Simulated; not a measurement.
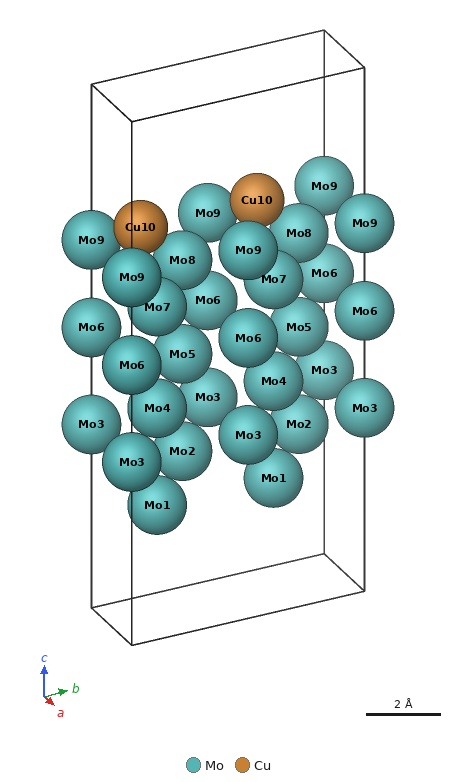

The structure (spheres-only view of the 1 × 2 repeat of the cell, with the vacuum cut short, seen slightly off an axis; atoms are numbered from 1 in the order of the input). An atom can appear more than once, as a periodic image.

**Run report: CuMo$_{9}$, single-point calculation (part 1 of 2)**

- system: CuMo$_{9}$ (slab, 10 atoms in the cell)
- method: DFT PBEsol, scalar-relativistic, plane waves, PAW, no spin polarisation

The structure derives from an entry of the Crystallography Open Database. It belongs to a series of runs on one base structure; here: Cu lifted by -0.55 A from its best place. Figures and captions count atoms from 1; the log counts them from 0 in places.

**What the program printed**
```
Engine: dft, x86_64-unknown-linux-gnu
Pseudopotentials: kind: paw
Pseudopotential: Mo, paw, valence charge 14, recommended cutoff 420 eV (normal), Mo.paw
Pseudopotential: Cu, paw, valence charge 19, recommended cutoff 420 eV (normal), Cu.paw
Functional definition: PBEsol
  exchange = pbesol_x
  correlation = pbesol_c
Crystal: 10 atoms, lattice volume = 444.839 Å³
Basis set: ecut = 420 eV, 8745 PW (Γ), exchange–correlation on 60×60×360 points (8 copies of the dense FFT grid, shifted against one another)
Bands: 87, of which v1, the nominal top of the filled ones, is band 73 counted from 1 (72 counted from 0)
Symmetry: 2 space group operations
Space group: Cm (ITA 8), of the structure as read, at distance tolerance 7.6e-5 Å
k-points: 25 of 81 (time reversal used)
Non-local potential: Mo, projectors of the file, l = 0: 3, l = 1: 2, l = 2: 2, l = 3: 1
Non-local potential: Cu, projectors of the file, l = 0: 3, l = 1: 2, l = 2: 3, l = 3: 1
PAW form: soft (Blöchl's): semilocal exchange-correlation on the pseudo side does not see the compensation charge
PAW frozen core: Mo, regenerated for the run's functional, and the local potential with it (the file was generated under x = pbe(κ = 0.804, μ = 0.2195149727645171), c = pbe(β = 0.06672455060314922))
PAW frozen core: Cu, regenerated for the run's functional, and the local potential with it (the file was generated under x = pbe(κ = 0.804, μ = 0.2195149727645171), c = pbe(β = 0.06672455060314922))
PAW one-centre angular grid: Mo, 590 points (default); XC on 64 Gauss nodes
PAW one-centre angular grid: Cu, 590 points (default); XC on 64 Gauss nodes
Initial density: superposition of atomic densities (neutral atoms: chi_scale 0, normalization atom), corrected by the library's trained network
Initial wavefunctions: pseudopotential atomic-orbital guess
Functional: x = pbesol(κ = 0.804, μ = 0.12345679012345678), c = pbesol(β = 0.046)
SCF iter   1: F=—  HF=-50656.731299 eV  |F-HF|=—  |Δ(HF+E_count)|=         —  Δρ=8.17e-3  dr2=2.15e0  ethr=1.77e-3  p=-0.068 e·Å  D=-2.78e-2 V/Å  ΔV_dip=0.73 eV  dr2_dipole=5.39e-1  V_vac-E_F(+/−)=4.35/3.62 eV  ⟨swp⟩=9.4  Hψ=10667  notcnv=0
efield: sawtooth ramp at fractional position 0.9501 (placed from the atoms, in the widest stretch of the axis that holds none; the zero of the levels goes with the place), width 0.0400; the density the first Hamiltonian is built on has a dipole p = -0.068 e·Å; the dipole correction subtracts the counter field D = -2.78e-2 V/Å, which shifts the + side's vacuum level by +0.73 eV against the − side's; the planar-averaged density in the ramp window peaks in size at 5.3e-6 e/Å³
preconditioner: auto → LDOS  [metal: Δε(μ)=0.010 eV  Ē_g=4.227 eV  σ=0.100 eV  W_gap=0.05  n_scr=96 (ndim 8)  ℏωp=14.2 eV  f_vac=0.594  D(μ)=9.56/eV (n_scr^D=70)  β→1.0]
SCF iter   2: F=—  HF=-50656.689555 eV  |F-HF|=—  |Δ(HF+E_count)|=   4.17e-2  Δρ=6.24e-3  dr2=1.90e-1  ethr=1.49e-3  p=-0.052 e·Å  D=-2.10e-2 V/Å  ΔV_dip=0.55 eV  dr2_dipole=3.23e-3  V_vac-E_F(+/−)=4.31/3.76 eV  ⟨swp⟩=2.0  Hψ=2739  notcnv=0  defer=116
SCF iter   3: F=—  HF=-50656.693917 eV  |F-HF|=—  |Δ(HF+E_count)|=   4.36e-3  Δρ=8.40e-3  dr2=2.35e-1  ethr=1.31e-4  p=-0.049 e·Å  D=-1.98e-2 V/Å  ΔV_dip=0.52 eV  dr2_dipole=8.87e-3  V_vac-E_F(+/−)=4.27/3.75 eV  ⟨swp⟩=2.4  Hψ=4216  notcnv=0  defer=116
SCF iter   4: F=—  HF=-50656.667103 eV  |F-HF|=—  |Δ(HF+E_count)|=   2.68e-2  Δρ=3.29e-3  dr2=4.04e-2  ethr=1.31e-4  p=-0.052 e·Å  D=-2.10e-2 V/Å  ΔV_dip=0.55 eV  dr2_dipole=2.13e-3  V_vac-E_F(+/−)=4.32/3.77 eV  ⟨swp⟩=2.1  Hψ=4576  notcnv=0  defer=81
SCF iter   5: F=—  HF=-50656.661622 eV  |F-HF|=—  |Δ(HF+E_count)|=   5.48e-3  Δρ=3.67e-4  dr2=6.93e-4  ethr=2.79e-5  p=-0.050 e·Å  D=-2.05e-2 V/Å  ΔV_dip=0.54 eV  dr2_dipole=6.58e-7  V_vac-E_F(+/−)=4.31/3.77 eV  ⟨swp⟩=2.5  Hψ=2911  notcnv=0  defer=81
SCF iter   6: F=—  HF=-50656.661432 eV  |F-HF|=—  |Δ(HF+E_count)|=   1.90e-4  Δρ=2.74e-4  dr2=4.47e-4  ethr=4.78e-7  p=-0.050 e·Å  D=-2.05e-2 V/Å  ΔV_dip=0.54 eV  dr2_dipole=1.07e-5  V_vac-E_F(+/−)=4.31/3.77 eV  ⟨swp⟩=3.0  Hψ=3474  notcnv=0  defer=81
SCF iter   7: F=—  HF=-50656.661404 eV  |F-HF|=—  |Δ(HF+E_count)|=   2.82e-5  Δρ=9.32e-5  dr2=5.60e-5  ethr=3.08e-7  p=-0.050 e·Å  D=-2.05e-2 V/Å  ΔV_dip=0.54 eV  dr2_dipole=3.02e-6  V_vac-E_F(+/−)=4.31/3.77 eV  ⟨swp⟩=2.0  Hψ=2789  notcnv=0  defer=81
SCF iter   8: F=—  HF=-50656.661896 eV  |F-HF|=—  |Δ(HF+E_count)|=   4.92e-4  Δρ=2.05e-5  dr2=3.96e-6  ethr=3.86e-8  p=-0.050 e·Å  D=-2.05e-2 V/Å  ΔV_dip=0.54 eV  dr2_dipole=5.05e-7  V_vac-E_F(+/−)=4.31/3.78 eV  ⟨swp⟩=2.0  Hψ=2911  notcnv=0  defer=79
SCF iter   9: F=—  HF=-50656.661897 eV  |F-HF|=—  |Δ(HF+E_count)|=   1.01e-6  Δρ=6.89e-6  dr2=4.57e-7  ethr=2.73e-9  p=-0.050 e·Å  D=-2.05e-2 V/Å  ΔV_dip=0.54 eV  dr2_dipole=7.01e-8  V_vac-E_F(+/−)=4.31/3.78 eV  ⟨swp⟩=2.3  Hψ=3010  notcnv=0  defer=77
SCF iter  10: F=—  HF=-50656.661898 eV  |F-HF|=—  |Δ(HF+E_count)|=   5.06e-7  Δρ=5.11e-6  dr2=2.13e-7  ethr=6.90e-11  p=-0.050 e·Å  D=-2.05e-2 V/Å  ΔV_dip=0.54 eV  dr2_dipole=3.52e-8  V_vac-E_F(+/−)=4.31/3.78 eV  ⟨swp⟩=20.8  Hψ=19182  notcnv=0
SCF iter  11: F=-50656.661898 eV  HF=-50656.661898 eV  |F-HF|=3.15e-8  |Δ(HF+E_count)|=   6.34e-8  Δρ=3.31e-6  dr2=4.95e-8  ethr=6.90e-11  p=-0.050 e·Å  D=-2.05e-2 V/Å  ΔV_dip=0.54 eV  dr2_dipole=5.13e-9  V_vac-E_F(+/−)=4.32/3.78 eV  ⟨swp⟩=11.0  Hψ=15311  notcnv=0
SCF 1 converged in 11 iterations: F = -50656.661898 eV  dr2 = 4.95e-8
  greatest PAW one-centre occupation: 1.000 electrons in one spin orbital (limit 2), on the Cu atom at site 9 (counted from 0), in its partial waves of l = 0
```

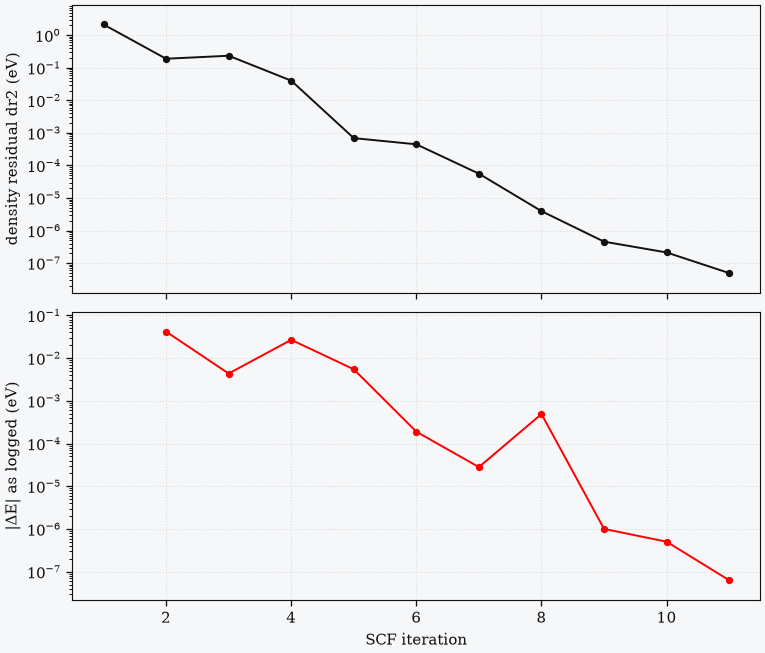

Convergence of the self-consistent field: density residual dr2 and size of the energy change against the SCF iteration. The residual falls almost steadily, with no more than small rises.

```
WARN: The input density's exchange-correlation potential varies sharply where the density is thin. Do not read a vacuum level from v_tot or v_xc, or from such a field of the output density. On a cell that repeats whose density bears no net charge and no dipole along the vacuum's axis use v_es (v_loc + v_h of the components); under efield.dipole_correction with no amplitude use v_es + v_field, which holds any external_charges[].barrier, or the levels of the report's work_function block, which leave it out; under a non-zero efield.amplitude the vacuum is tilted and has no level; on a cell that repeats and bears such a dipole with no correction it is tilted too, and efield.dipole_correction with no amplitude gives each side of its ramp a level where efield: is served; in a cell that repeats whose density bears a net charge (total_charge, or a fill off its count) it is curved and has none; of a slab under crystal.periodic whose density bears no net charge use v_es, which has a level on each side, short of where the two are joined; of another it falls or rises all the way out and has none; of a slab beside external_charges read slab_vacuum_level instead, which it has where they leave it neutral. The grid or the basis barely resolves most such structure, and the values can differ between equally converged runs; as a rule a tighter scf.convergence.dr2_threshold does not remove it. Where the density itself ripples (under the LDA too) a higher basis.ecutwfc lessens it. The files hold the spikes' plane waves up to the density's cutoff. Files: v_tot and the like, and their columns of v_z.tsv (output.write_potential); v_xc and the like, and their columns of v_comp_z.tsv (output.write_potential_components); where files of the output density stand in their place, no point of their own thin density is over the threshold below, and this is of outcome.potential() and, of a run that writes arrays (npy), the arrays of these names. Measured: with its Gaussian average of σ = 0.25 Å subtracted twice, the exchange-correlation potential is over 0.1 eV at 3 of the grid points where the equally averaged density (valence and model cores) is under 1e-3 e/Å³, and 0.115 eV at the most among them, at an averaged density of 1.6e-7 e/Å³. See output.write_potential in the manual, Limitations
SCF converged after 11 iterations
Free energy (F): -50656.661898 eV
Harris-Foulkes:  -50656.661898 eV  (|F-HF|=3.15e-8)
Internal energy: -50656.611713 eV  (E = F + TS)
E sigma→0 (E₀):  -50656.636805 eV
Entropy (-TS):   -0.050185 eV (-5.018 meV/atom)
Fermi energy:    4.477913 eV
Dipole field:    D = -0.020578 V/Å  (p = -0.050588 e·Å, saw-weighted, corrected)
Work function:   Φ+ = 4.3162 eV   Φ− = 3.7766 eV
Levels:          The Fermi level and band energies are counted from a zero that moves with the ramp; work functions are not
--- Per-component energies (eV) ---
  E_band       = -3189.653108
  E_kinetic    = 4273.814115
  E_local      = -226990.422417  (includes V_loc(G=0)·N_el)
  E_nonlocal   = 1701.929474
  E_hartree    = 110873.951456
  E_xc         = -1726.475997
  E_vxc        = -2166.049708  (∫ρ·V_xc dr)
  E_paw        = -29922.518542  (= ΣΔE_a)
  E_vpaw       = -1757.737533  (= ΣTr[D̂ρ^β])
  E_aug_tail   = 0.000613  (compensation charges beyond the density's cutoff)
  E_efield     = 0.000520  (sawtooth field / dipole correction)
  E_vefield    = 0.887531  (∫n·V_field dr)
  E_ewald      = 91131.019167
  E_core_change = 2.089896  (= ΣΔE_core)
  E_smearing   = -0.050185  (= −TS)
  E_closure    = 0.000000  (closes the sum)
  Σ components = -50656.661898   (vs F -50656.661898, Δ=0.00e0)
--- Forces (eV/Å), atoms counted from 1 ---
  atom   1  Mo    -0.04231275    -0.02442928     2.23057562
  atom   2  Mo    -0.01900946    -0.01097512    -0.04781906
  atom   3  Mo     0.02888448     0.01667646    -0.88678466
  atom   4  Mo     0.02329335     0.01344842    -1.08603749
  atom   5  Mo     0.00749362     0.00432644    -0.63966939
  atom   6  Mo    -0.06962361    -0.04019721    -0.09734276
  atom   7  Mo     1.21623224     0.70219201    -4.20858763
  atom   8  Mo    -0.37070557    -0.21402696     0.46324851
  atom   9  Mo    -5.79460413    -3.34551626    -1.20377007
  atom  10  Cu     5.02042416     2.89854324     5.47631589
  max |Σ_I F_I| component: 1.29e-4 eV/Å
--- Stress (GPa, compression-positive) ---
        1.176112       2.055079       0.828345
        2.055079      -1.196889       0.478245
        0.828345       0.478245       2.060082
  P = ⅓ Tr σ = 0.6798 GPa (6.798 kbar)
--- Band table (eV; the first three rows and the last of 25) ---
```

Run time: the PBEsol single point behind this (10 atoms in its input) took 63 s (wall time) on 2 threads of Intel Xeon Platinum 8375C (Ice Lake), with a peak memory of 1.2 GiB. The command was `dft run input.yaml --threads 2 --pin off --max-ram 5120MiB --backend cpu --events-out ev --progress --plain --runs-dir out`. The host was shared, so the time is rough. The program was a development build.
